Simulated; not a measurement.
System: BaIrO3, space group Pm-3m, 5 atoms in the cell, a database entry, rescaled.

```
Ir Ba O
1.0
     4.13446    0.00000    0.00000
     0.00000    4.13446    0.00000
     0.00000    0.00000    4.13446
Ir Ba O
1 1 3
Cartesian
  0.0000 0.0000 0.0000
  2.0672 2.0672 2.0672
  2.0672 0.0000 0.0000
  0.0000 2.0672 0.0000
  0.0000 0.0000 2.0672
```

DFT with r2SCAN, PAW plane waves, no spin polarisation, 6×6×6 k mesh, 500 eV cutoff.

What Bader charges does it give?

The Bader charges are Ir +1.72 e, Ba +1.62 e and O −1.11 e. Summed over the cell, Ir gives up most (1.7 e) and O takes most (3.3 e). Ba has the largest basins, 21.8 Å³ on average, and O the smallest, 12.1 Å³.

The cell is at −12 GPa in this functional. Spin-orbit coupling is left out, which matters for Ir.

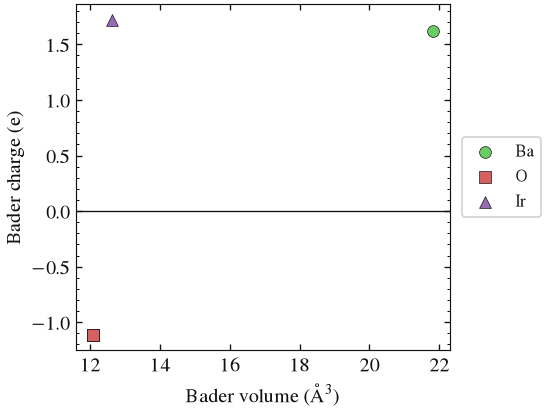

Bader charges of the atoms (positive: electrons lost), against the volumes of their basins.

The run behind this (5 atoms in its input) needed 43 s of wall time on one thread of Arm Neoverse V2, with a peak memory of 0.53 GiB. The host was shared with other jobs. The program was a development build.
